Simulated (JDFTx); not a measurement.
# Geometry relaxation of VO2 (part 2 of 4)

The same run, continued: VO2 (P4₂/mnm, 6 atoms in the cell); Kohn-Sham DFT of a periodic cell, PBE with D3(BJ), PseudoDojo-SR-PBE-0.5-standard, spin-polarised (JDFTx 1.7.0 (patched build)); cutoff 1142.88 eV, 2×2×4 k-mesh, fermi-dirac of 0.05 eV, collinear spins. The structure derives from a Materials Project entry. The settings are looser than a standard set-up, so the numbers are not reference values.

Geometry of the input (Å; fractional positions):
```
4.5072  0.0000  0.0000
0.0000  4.5072  0.0000
0.0000  0.0000  3.0444
V  0.5000  0.5000  0.5000
V  0.0000  0.0000  0.0000
O  0.2004  0.7996  0.5000
O  0.7996  0.2004  0.5000
O  0.7004  0.7004  0.0000
O  0.2996  0.2996  0.0000
```

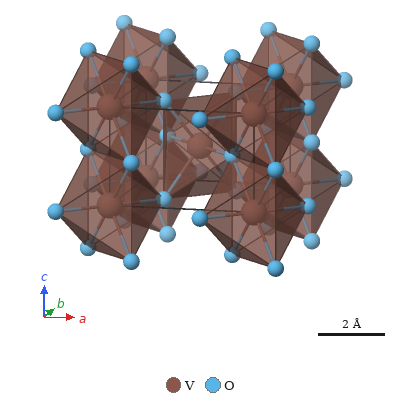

The input geometry (polyhedral view of the cell of the calculation, seen slightly off an axis; polyhedra are completed across the faces of the cell). An atom can appear more than once, as a periodic image.

### Log, continued
```
-------- Electronic minimization -----------
Will mix electronic density at each iteration.
	FillingsUpdate:  mu: +0.378127851  nElectrons: 50.000000  magneticMoment: [ Abs: 2.56571  Tot: +1.89636 ]
	FillingsUpdate:  mu: +0.421162741  nElectrons: 50.000000  magneticMoment: [ Abs: 2.69171  Tot: +2.00000 ]
SCF: Cycle:  0   F: -207.291085582096372   dF: +5.913e-03   |Residual|: 8.262e-02   |deigs|: 4.780e-04
	FillingsUpdate:  mu: +0.409799899  nElectrons: 50.000000  magneticMoment: [ Abs: 2.56195  Tot: +1.99999 ]
SCF: Cycle:  1   F: -207.290302228678030   dF: +7.834e-04   |Residual|: 7.925e-02   |deigs|: 1.264e-02
	FillingsUpdate:  mu: +0.416297738  nElectrons: 50.000000  magneticMoment: [ Abs: 2.59953  Tot: +1.99998 ]
SCF: Cycle:  2   F: -207.301057171220265   dF: -1.075e-02   |Residual|: 1.063e-02   |deigs|: 6.675e-03
	FillingsUpdate:  mu: +0.415870280  nElectrons: 50.000000  magneticMoment: [ Abs: 2.58706  Tot: +1.99998 ]
SCF: Cycle:  3   F: -207.301096264845171   dF: -3.909e-05   |Residual|: 2.910e-03   |deigs|: 5.611e-04
	FillingsUpdate:  mu: +0.416006994  nElectrons: 50.000000  magneticMoment: [ Abs: 2.58905  Tot: +1.99998 ]
SCF: Cycle:  4   F: -207.301101710710469   dF: -5.446e-06   |Residual|: 7.501e-04   |deigs|: 1.726e-04
	FillingsUpdate:  mu: +0.416021600  nElectrons: 50.000000  magneticMoment: [ Abs: 2.58845  Tot: +1.99998 ]
SCF: Cycle:  5   F: -207.301102094797500   dF: -3.841e-07   |Residual|: 3.548e-04   |deigs|: 1.618e-05
	FillingsUpdate:  mu: +0.416025054  nElectrons: 50.000000  magneticMoment: [ Abs: 2.58781  Tot: +1.99998 ]
SCF: Cycle:  6   F: -207.301102264762449   dF: -1.700e-07   |Residual|: 1.244e-04   |deigs|: 1.112e-05
	FillingsUpdate:  mu: +0.416026996  nElectrons: 50.000000  magneticMoment: [ Abs: 2.58780  Tot: +1.99998 ]
SCF: Cycle:  7   F: -207.301102297517332   dF: -3.275e-08   |Residual|: 5.753e-05   |deigs|: 1.877e-06
	FillingsUpdate:  mu: +0.416024326  nElectrons: 50.000000  magneticMoment: [ Abs: 2.58774  Tot: +1.99998 ]
SCF: Cycle:  8   F: -207.301102315341126   dF: -1.782e-08   |Residual|: 3.967e-05   |deigs|: 2.361e-06
	FillingsUpdate:  mu: +0.416021859  nElectrons: 50.000000  magneticMoment: [ Abs: 2.58767  Tot: +1.99998 ]
SCF: Cycle:  9   F: -207.301102319381727   dF: -4.041e-09   |Residual|: 8.892e-06   |deigs|: 2.980e-06
	FillingsUpdate:  mu: +0.416021571  nElectrons: 50.000000  magneticMoment: [ Abs: 2.58765  Tot: +1.99998 ]
SCF: Cycle: 10   F: -207.301102320667667   dF: -1.286e-09   |Residual|: 6.559e-06   |deigs|: 4.483e-07
	FillingsUpdate:  mu: +0.416021388  nElectrons: 50.000000  magneticMoment: [ Abs: 2.58764  Tot: +1.99998 ]
SCF: Cycle: 11   F: -207.301102321079014   dF: -4.113e-10   |Residual|: 2.427e-06   |deigs|: 3.498e-07
	FillingsUpdate:  mu: +0.416021255  nElectrons: 50.000000  magneticMoment: [ Abs: 2.58764  Tot: +1.99998 ]
SCF: Cycle: 12   F: -207.301102321195515   dF: -1.165e-10   |Residual|: 1.543e-06   |deigs|: 1.806e-07
SCF: Converged (|Delta E|<1.000000e-09 for 2 iters).

Setting wave functions to eigenvectors of Hamiltonian

Computing DFT-D3 correction:
# coordination-number V 9.767 9.767
# coordination-number O 3.059 3.059 3.059 3.059
# diagonal-C6 V 269.33 269.33
# diagonal-C6 O 10.37 10.37 10.37 10.37
EvdW_6 =   -0.032888
EvdW_8 =   -0.020920
# Lattice vectors:
R =
[      8.43364            0            0  ]
[            0      8.43364            0  ]
[            0            0      5.50865  ]
unit cell volume = 391.809

# Strain tensor in Cartesian coordinates:
[  -0.00983153            0            0  ]
[            0  -0.00983153            0  ]
[            0            0   -0.0425035  ]

# Stress tensor in Cartesian coordinates [Eh/a0^3]:
[ -0.000178735            0            0  ]
[            0 -0.000178735            0  ]
[            0            0  0.000203423  ]

# Ionic positions in lattice coordinates:
ion V   0.500000000000000   0.500000000000000   0.500000000000000 1
ion V   0.000000000000000   0.000000000000000   0.000000000000000 1
ion O   0.198835076668691   0.801164923331309   0.500000000000000 1
ion O   0.801164923331309   0.198835076668691   0.500000000000000 1
ion O   0.698835076668691   0.698835076668691   0.000000000000000 1
ion O   0.301164923331309   0.301164923331309   0.000000000000000 1

# Forces in Cartesian coordinates:
force V  -0.000000000000000  -0.000000000000000   0.000000000000000 1
force V  -0.000000000000000   0.000000000000000   0.000000000000000 1
force O   0.003104047862633  -0.003104047862633   0.000000000000000 1
force O  -0.003104047862633   0.003104047862633   0.000000000000000 1
force O   0.003104047862633   0.003104047862633   0.000000000000000 1
force O  -0.003104047862633  -0.003104047862633  -0.000000000000000 1

# Energy components:
   Eewald =     -149.7286248992587048
       EH =       50.7138757188536502
     Eloc =     -171.1870325278977134
      Enl =       -8.5354809539452159
     EvdW =       -0.0538078229864735
      Exc =      -39.5596986164196096
 Exc_core =        6.7223698918397696
       KE =      104.3280311742564805
-------------------------------------
     Etot =     -207.3003680355578240
       TS =        0.0007342856376777
-------------------------------------
        F =     -207.3011023211955148

LatticeMinimize: Iter:   2  F: -207.301102321195515  |grad|_K:  1.914e-02  alpha:  1.000e+00  linmin: -2.439e-01

#--- Lowdin population analysis ---
# oxidation-state V +1.364 +1.364
# magnetic-moments V +1.163 +1.163
# oxidation-state O -0.647 -0.647 -0.647 -0.647
# magnetic-moments O -0.085 -0.085 -0.085 -0.085

Computing DFT-D3 correction:
# coordination-number V 9.743 9.743
# coordination-number O 3.058 3.058 3.058 3.058
# diagonal-C6 V 269.33 269.33
# diagonal-C6 O 10.37 10.37 10.37 10.37
EvdW_6 =   -0.032847
EvdW_8 =   -0.020898

-------- Electronic minimization -----------
Will mix electronic density at each iteration.
	FillingsUpdate:  mu: +0.416021255  nElectrons: 50.000000  magneticMoment: [ Abs: 2.59091  Tot: +2.00251 ]
	FillingsUpdate:  mu: +0.418286678  nElectrons: 50.000000  magneticMoment: [ Abs: 2.58722  Tot: +1.99998 ]
SCF: Cycle:  0   F: -207.297030305274859   dF: -5.621e-02   |Residual|: 1.170e-01   |deigs|: 1.907e-03
	FillingsUpdate:  mu: +0.415004617  nElectrons: 50.000000  magneticMoment: [ Abs: 2.58275  Tot: +1.99992 ]
SCF: Cycle:  1   F: -207.301570485220566   dF: -4.540e-03   |Residual|: 4.932e-02   |deigs|: 2.608e-03
	FillingsUpdate:  mu: +0.416270098  nElectrons: 50.000000  magneticMoment: [ Abs: 2.60367  Tot: +1.99993 ]
SCF: Cycle:  2   F: -207.302077684559094   dF: -5.072e-04   |Residual|: 2.341e-02   |deigs|: 2.350e-03
	FillingsUpdate:  mu: +0.414325648  nElectrons: 50.000000  magneticMoment: [ Abs: 2.58829  Tot: +1.99994 ]
SCF: Cycle:  3   F: -207.302742394917459   dF: -6.647e-04   |Residual|: 8.822e-03   |deigs|: 1.972e-03
	FillingsUpdate:  mu: +0.414784469  nElectrons: 50.000000  magneticMoment: [ Abs: 2.58620  Tot: +1.99996 ]
SCF: Cycle:  4   F: -207.302769578449869   dF: -2.718e-05   |Residual|: 2.271e-03   |deigs|: 4.270e-04
	FillingsUpdate:  mu: +0.414698196  nElectrons: 50.000000  magneticMoment: [ Abs: 2.58574  Tot: +1.99996 ]
SCF: Cycle:  5   F: -207.302771668026253   dF: -2.090e-06   |Residual|: 6.062e-04   |deigs|: 9.841e-05
	FillingsUpdate:  mu: +0.414674430  nElectrons: 50.000000  magneticMoment: [ Abs: 2.58633  Tot: +1.99995 ]
SCF: Cycle:  6   F: -207.302771799845772   dF: -1.318e-07   |Residual|: 2.869e-04   |deigs|: 1.769e-05
	FillingsUpdate:  mu: +0.414660832  nElectrons: 50.000000  magneticMoment: [ Abs: 2.58649  Tot: +1.99995 ]
SCF: Cycle:  7   F: -207.302771833877472   dF: -3.403e-08   |Residual|: 1.022e-04   |deigs|: 1.021e-05
	FillingsUpdate:  mu: +0.414656502  nElectrons: 50.000000  magneticMoment: [ Abs: 2.58652  Tot: +1.99995 ]
SCF: Cycle:  8   F: -207.302771844461176   dF: -1.058e-08   |Residual|: 4.691e-05   |deigs|: 3.954e-06
	FillingsUpdate:  mu: +0.414655436  nElectrons: 50.000000  magneticMoment: [ Abs: 2.58654  Tot: +1.99995 ]
SCF: Cycle:  9   F: -207.302771847447275   dF: -2.986e-09   |Residual|: 1.654e-05   |deigs|: 1.420e-06
	FillingsUpdate:  mu: +0.414655734  nElectrons: 50.000000  magneticMoment: [ Abs: 2.58653  Tot: +1.99995 ]
SCF: Cycle: 10   F: -207.302771848684245   dF: -1.237e-09   |Residual|: 7.511e-06   |deigs|: 4.040e-07
	FillingsUpdate:  mu: +0.414655769  nElectrons: 50.000000  magneticMoment: [ Abs: 2.58654  Tot: +1.99995 ]
SCF: Cycle: 11   F: -207.302771849031473   dF: -3.472e-10   |Residual|: 3.886e-06   |deigs|: 1.750e-07
	FillingsUpdate:  mu: +0.414655941  nElectrons: 50.000000  magneticMoment: [ Abs: 2.58654  Tot: +1.99995 ]
SCF: Cycle: 12   F: -207.302771849199132   dF: -1.677e-10   |Residual|: 1.767e-06   |deigs|: 1.743e-07
SCF: Converged (|Delta E|<1.000000e-09 for 2 iters).

Setting wave functions to eigenvectors of Hamiltonian

Computing DFT-D3 correction:
# coordination-number V 9.743 9.743
# coordination-number O 3.058 3.058 3.058 3.058
# diagonal-C6 V 269.33 269.33
# diagonal-C6 O 10.37 10.37 10.37 10.37
EvdW_6 =   -0.032847
EvdW_8 =   -0.020898
# Lattice vectors:
R =
[      8.48571            0            0  ]
[            0      8.48571            0  ]
[            0            0      5.44815  ]
unit cell volume = 392.306

# Strain tensor in Cartesian coordinates:
[  -0.00371848            0            0  ]
[            0  -0.00371848            0  ]
[            0            0   -0.0530193  ]

# Stress tensor in Cartesian coordinates [Eh/a0^3]:
[ -0.000115966            0            0  ]
[            0 -0.000115966            0  ]
[            0            0  0.000129458  ]

# Ionic positions in lattice coordinates:
ion V   0.500000000000000   0.500000000000000   0.500000000000000 1
ion V   0.000000000000000   0.000000000000000   0.000000000000000 1
ion O   0.200805869762515   0.799194130237485   0.500000000000000 1
ion O   0.799194130237485   0.200805869762515   0.500000000000000 1
ion O   0.700805869762515   0.700805869762515   0.000000000000000 1
ion O   0.299194130237485   0.299194130237485   0.000000000000000 1

# Forces in Cartesian coordinates:
force V  -0.000000000000000   0.000000000000000   0.000000000000000 1
force V  -0.000000000000000   0.000000000000000   0.000000000000000 1
force O   0.000362487747224  -0.000362487747224  -0.000000000000000 1
force O  -0.000362487747224   0.000362487747224   0.000000000000000 1
force O   0.000362487747224   0.000362487747224  -0.000000000000000 1
force O  -0.000362487747225  -0.000362487747224   0.000000000000000 1

# Energy components:
   Eewald =     -149.5302191246041446
       EH =       50.8505781936315984
     Eloc =     -171.5163328272569174
      Enl =       -8.5312540909257368
     EvdW =       -0.0537452636921007
      Exc =      -39.5565970801850924
 Exc_core =        6.7223696368811439
       KE =      104.3130587804833027
-------------------------------------
     Etot =     -207.3021417756680194
       TS =        0.0006300735311141
-------------------------------------
        F =     -207.3027718491991322

LatticeMinimize: Iter:   3  F: -207.302771849199132  |grad|_K:  1.102e-02  alpha:  1.000e+00  linmin: -2.904e-01

#--- Lowdin population analysis ---
# oxidation-state V +1.359 +1.359
# magnetic-moments V +1.163 +1.163
# oxidation-state O -0.644 -0.644 -0.644 -0.644
# magnetic-moments O -0.085 -0.085 -0.085 -0.085

Computing DFT-D3 correction:
# coordination-number V 9.667 9.667
# coordination-number O 3.055 3.055 3.055 3.055
# diagonal-C6 V 269.33 269.33
# diagonal-C6 O 10.37 10.37 10.37 10.37
EvdW_6 =   -0.032632
EvdW_8 =   -0.020762

-------- Electronic minimization -----------
Will mix electronic density at each iteration.
	FillingsUpdate:  mu: +0.414655941  nElectrons: 50.000000  magneticMoment: [ Abs: 2.60313  Tot: +2.01278 ]
	FillingsUpdate:  mu: +0.409116353  nElectrons: 50.000000  magneticMoment: [ Abs: 2.58750  Tot: +1.99995 ]
SCF: Cycle:  0   F: -207.303195146547523   dF: -1.774e-04   |Residual|: 1.447e-02   |deigs|: 6.697e-05
	FillingsUpdate:  mu: +0.411489378  nElectrons: 50.000000  magneticMoment: [ Abs: 2.59861  Tot: +1.99990 ]
SCF: Cycle:  1   F: -207.303211777460064   dF: -1.663e-05   |Residual|: 1.462e-02   |deigs|: 2.294e-03
	FillingsUpdate:  mu: +0.410435714  nElectrons: 50.000000  magneticMoment: [ Abs: 2.59000  Tot: +1.99989 ]
[... 7 further cycles ...]
SCF: Cycle:  9   F: -207.303548342330117   dF: -7.609e-10   |Residual|: 3.922e-06   |deigs|: 6.804e-07
	FillingsUpdate:  mu: +0.410628839  nElectrons: 50.000000  magneticMoment: [ Abs: 2.58849  Tot: +1.99986 ]
SCF: Cycle: 10   F: -207.303548342540211   dF: -2.101e-10   |Residual|: 2.820e-06   |deigs|: 1.298e-07
SCF: Converged (|Delta E|<1.000000e-09 for 2 iters).

Setting wave functions to eigenvectors of Hamiltonian

Computing DFT-D3 correction:
# coordination-number V 9.667 9.667
# coordination-number O 3.055 3.055 3.055 3.055
# diagonal-C6 V 269.33 269.33
# diagonal-C6 O 10.37 10.37 10.37 10.37
EvdW_6 =   -0.032632
EvdW_8 =   -0.020762
# Lattice vectors:
R =
[      8.55375            0            0  ]
[            0      8.55375            0  ]
[            0            0      5.39621  ]
unit cell volume = 394.823

# Strain tensor in Cartesian coordinates:
[   0.00427091            0            0  ]
[            0   0.00427091            0  ]
[            0            0   -0.0620476  ]

# Stress tensor in Cartesian coordinates [Eh/a0^3]:
[ -1.23053e-05            0            0  ]
[            0 -1.23053e-05            0  ]
[            0            0  6.52428e-05  ]

# Ionic positions in lattice coordinates:
ion V   0.500000000000000   0.500000000000000   0.500000000000000 1
ion V   0.000000000000000   0.000000000000000   0.000000000000000 1
ion O   0.201039915207573   0.798960084792427   0.500000000000000 1
ion O   0.798960084792427   0.201039915207573   0.500000000000000 1
ion O   0.701039915207573   0.701039915207573   0.000000000000000 1
ion O   0.298960084792427   0.298960084792427   0.000000000000000 1

# Forces in Cartesian coordinates:
force V  -0.000000000000000   0.000000000000000  -0.000000000000000 1
force V   0.000000000000000   0.000000000000000   0.000000000000000 1
force O   0.000399542252905  -0.000399542252905  -0.000000000000000 1
force O  -0.000399542252905   0.000399542252905   0.000000000000000 1
force O   0.000399542252905   0.000399542252906  -0.000000000000000 1
force O  -0.000399542252905  -0.000399542252905  -0.000000000000000 1

# Energy components:
   Eewald =     -148.9805173892745813
       EH =       51.1991025448740089
     Eloc =     -172.3934521688704535
      Enl =       -8.5238493934987929
     EvdW =       -0.0533936059905650
      Exc =      -39.5451448419929648
 Exc_core =        6.7223694306489978
       KE =      104.2719787150484905
-------------------------------------
     Etot =     -207.3029067090558328
       TS =        0.0006416334843651
-------------------------------------
        F =     -207.3035483425402106

LatticeMinimize: Iter:   4  F: -207.303548342540211  |grad|_K:  3.742e-03  alpha:  1.000e+00  linmin: -7.802e-01

#--- Lowdin population analysis ---
# oxidation-state V +1.357 +1.357
# magnetic-moments V +1.164 +1.164
# oxidation-state O -0.643 -0.643 -0.643 -0.643
# magnetic-moments O -0.085 -0.085 -0.085 -0.085

Computing DFT-D3 correction:
# coordination-number V 9.702 9.702
# coordination-number O 3.058 3.058 3.058 3.058
# diagonal-C6 V 269.33 269.33
# diagonal-C6 O 10.37 10.37 10.37 10.37
EvdW_6 =   -0.032793
EvdW_8 =   -0.020867

-------- Electronic minimization -----------
Will mix electronic density at each iteration.
	FillingsUpdate:  mu: +0.410628839  nElectrons: 50.000000  magneticMoment: [ Abs: 2.57612  Tot: +1.99030 ]
	FillingsUpdate:  mu: +0.414091587  nElectrons: 50.000000  magneticMoment: [ Abs: 2.58728  Tot: +1.99986 ]
SCF: Cycle:  0   F: -207.303569333520215   dF: -4.503e-05   |Residual|: 6.499e-03   |deigs|: 1.413e-05
	FillingsUpdate:  mu: +0.413428857  nElectrons: 50.000000  magneticMoment: [ Abs: 2.57682  Tot: +1.99978 ]
SCF: Cycle:  1   F: -207.303570179449167   dF: -8.459e-07   |Residual|: 4.978e-03   |deigs|: 8.041e-04
	FillingsUpdate:  mu: +0.413928414  nElectrons: 50.000000  magneticMoment: [ Abs: 2.57870  Tot: +1.99975 ]
[... 5 further cycles ...]
SCF: Cycle:  7   F: -207.303616651648184   dF: -8.997e-10   |Residual|: 8.197e-06   |deigs|: 5.680e-07
	FillingsUpdate:  mu: +0.413945142  nElectrons: 50.000000  magneticMoment: [ Abs: 2.57625  Tot: +1.99971 ]
SCF: Cycle:  8   F: -207.303616651858277   dF: -2.101e-10   |Residual|: 3.037e-06   |deigs|: 2.914e-07
SCF: Converged (|Delta E|<1.000000e-09 for 2 iters).

Setting wave functions to eigenvectors of Hamiltonian

Computing DFT-D3 correction:
# coordination-number V 9.702 9.702
# coordination-number O 3.058 3.058 3.058 3.058
# diagonal-C6 V 269.33 269.33
# diagonal-C6 O 10.37 10.37 10.37 10.37
EvdW_6 =   -0.032793
EvdW_8 =   -0.020867
# Lattice vectors:
R =
[      8.55844            0            0  ]
[            0      8.55844            0  ]
[            0            0      5.36454  ]
unit cell volume = 392.936

# Strain tensor in Cartesian coordinates:
[   0.00482064            0            0  ]
[            0   0.00482064            0  ]
[            0            0   -0.0675513  ]

# Stress tensor in Cartesian coordinates [Eh/a0^3]:
[ -3.31008e-05            0            0  ]
[            0 -3.31008e-05            0  ]
[            0            0 -2.23487e-05  ]

# Ionic positions in lattice coordinates:
ion V   0.500000000000000   0.500000000000000   0.500000000000000 1
ion V   0.000000000000000   0.000000000000000   0.000000000000000 1
ion O   0.201357971140708   0.798642028859292   0.500000000000000 1
ion O   0.798642028859292   0.201357971140708   0.500000000000000 1
ion O   0.701357971140708   0.701357971140708   0.000000000000000 1
ion O   0.298642028859292   0.298642028859292   0.000000000000000 1

# Forces in Cartesian coordinates:
force V  -0.000000000000000   0.000000000000000   0.000000000000000 1
force V   0.000000000000000   0.000000000000000  -0.000000000000000 1
force O   0.000358327545985  -0.000358327545985   0.000000000000000 1
force O  -0.000358327545985   0.000358327545985   0.000000000000000 1
force O   0.000358327545985   0.000358327545985  -0.000000000000000 1
force O  -0.000358327545985  -0.000358327545985  -0.000000000000000 1

# Energy components:
   Eewald =     -149.1462070299269840
       EH =       51.1582417861121925
     Eloc =     -172.2088870398391407
      Enl =       -8.5280111710459892
     EvdW =       -0.0536596550880386
      Exc =      -39.5560855236379822
 Exc_core =        6.7223694256346542
       KE =      104.3092643849494294
-------------------------------------
     Etot =     -207.3029748228418612
       TS =        0.0006418290164245
-------------------------------------
        F =     -207.3036166518582775

LatticeMinimize: Iter:   5  F: -207.303616651858277  |grad|_K:  2.910e-03  alpha:  1.000e+00  linmin:  1.489e-01

#--- Lowdin population analysis ---
# oxidation-state V +1.353 +1.353
# magnetic-moments V +1.160 +1.160
# oxidation-state O -0.641 -0.641 -0.641 -0.641
# magnetic-moments O -0.084 -0.084 -0.084 -0.084

Computing DFT-D3 correction:
# coordination-number V 9.663 9.663
# coordination-number O 3.055 3.055 3.055 3.055
# diagonal-C6 V 269.33 269.33
# diagonal-C6 O 10.37 10.37 10.37 10.37
EvdW_6 =   -0.032649
EvdW_8 =   -0.020774
```

The PBE+D3(BJ) cell relaxation behind this (6 atoms in its input) took 5.9 min (wall time) on one thread of AMD EPYC 9R45 (Zen 5). Launch command: `jdftx -c 1 -i VO2.in -o VO2.out`. The host was shared with other jobs.
